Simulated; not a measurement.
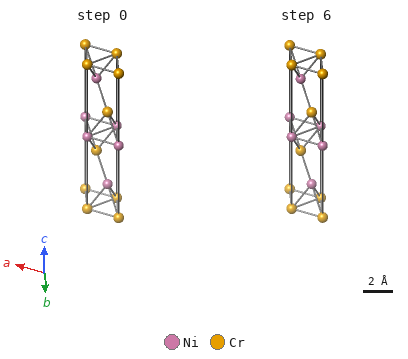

The structure of a crystal of CrNi (set up in R-3m) before (left) and after (right) a relaxation, at one scale.

The picture is a ball-and-stick view of the conventional cell (3 times the calculation's cell), seen from a free direction. Lengths and directions refer to the drawn axes.

The run lets cell and atoms move.

These are results of Kohn-Sham DFT of a periodic cell, PBE, built-in PAW, not measurements.

Input file:
```yaml
crystal:
  lattice:
    - [1.2444927944, 0.7185082499, 4.1478027932]
    - [-1.2444927944, 0.7185082499, 4.1478027932]
    - [0.0, -1.4370164997, 4.1478027932]
  atoms:
    - { symbol: Ni, position: [0.5, 0.5, 0.5], spin: 1.0 }
    - { symbol: Cr, position: [0.0, 0.0, 0.0], spin: 3.0 }
hamiltonian:
  xc: pbe
  pseudopotentials: { kind: paw }
magnetization:
  spin_polarized: true
kpoints:
  mp_grid: { grid: [12, 12, 12] }
scf:
  occupations: { method: fermi_dirac, width: 0.05 }
output:
  forces: true
  stress: true
  eigenvalues: true
relax:
  f_tol: 0.01
  max_steps: 40
  cell: { stress_tol: 0.05, p_target: 10.0 }
```

Launched with:
```bash
dft run input.yaml --threads 2 --pin off --max-ram 5632MiB --backend cpu --events-out ev --progress --plain --runs-dir out
```

**What changed between the two?**

The atoms keep their places relative to the cell (all moves are under 0.005 Å). The drawn cell changes as follows: a = b 2.489 → 2.455 Å (−1.3 %), c 12.443 → 12.382 Å (−0.5 %); the volume changes by −3.2 %. Among the contacts that change: Cr–Cr 2.489 → 2.455 Å, Ni–Ni 2.489 → 2.455 Å, Cr–Ni 2.523 → 2.504 Å. The space group stays R-3m (No. 166). The energy rises by 12.1 meV per atom in 4 accepted moves (6 points after the start). With the target pressure of 10 GPa, the enthalpy E + pV changes by −9.8 meV per atom. All forces vanish by symmetry, so only the cell relaxes. Pressure: 1.85 GPa at the start and 10.00 GPa at the end. At 2 points the geometry stayed and the basis and grid were re-selected for the new cell (energy shift of 0.2 meV per atom at most each time). The program noted that the starting moments weren't kept.

Limits of the set-up: only the magnetic order of this start and cell was tried (total moment 0.0 μB per cell).

The PBE cell relaxation behind this (2 atoms in its input) took 65 s on 2 threads of Intel Xeon Platinum 8259CL (Skylake/Cascade Lake), with a peak memory of 0.5 GiB. The host was shared, and the program was a development build.
